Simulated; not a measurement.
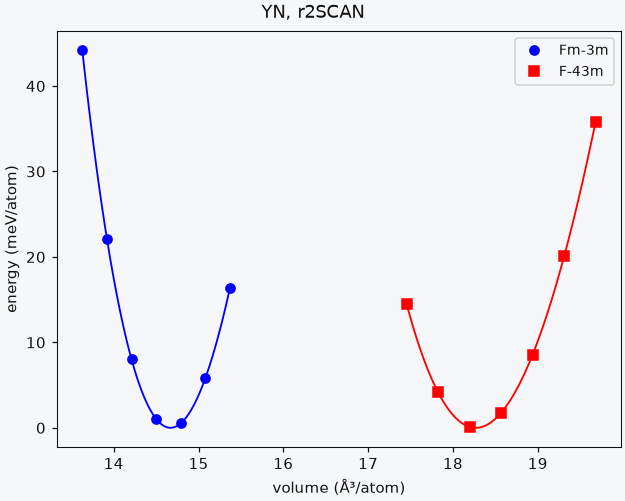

Plotted: energy against volume, with one curve for each structure, for YN. Each energy curve has its own zero, so the curves don't rank the structures.

Method: all-electron LAPW DFT, no spin polarisation; energies at scaled volumes of the given cell, shape and fractions fixed, counted from the fit's minimum, third-order Birch-Murnaghan fit. Level: r2SCAN.

k mesh 9×9×9; occupations Fermi–Dirac; smearing width 0.05 eV; potentials all electron LAPW, scalar relativistic.

Tabulate the plotted points.

Fm-3m:
```csv
volume (Å³/atom),energy (meV/atom)
13.63,44.19
13.92,22.15
14.21,8.03
14.50,1.05
14.79,0.52
15.08,5.79
15.37,16.33
```

F-43m:
```csv
volume (Å³/atom),energy (meV/atom)
17.45,14.46
17.82,4.15
18.20,0.11
18.57,1.76
18.94,8.58
19.31,20.07
19.68,35.81
```

Time and hardware: of two timed runs behind this (r2SCAN equation of state; inputs of 2 atoms), the shorter took 66 s of wall time and the longer 2 min, on one thread of AMD EPYC 7R43 (Zen 3) or Arm Neoverse V1. The hosts were shared with other jobs. The program was a development build.
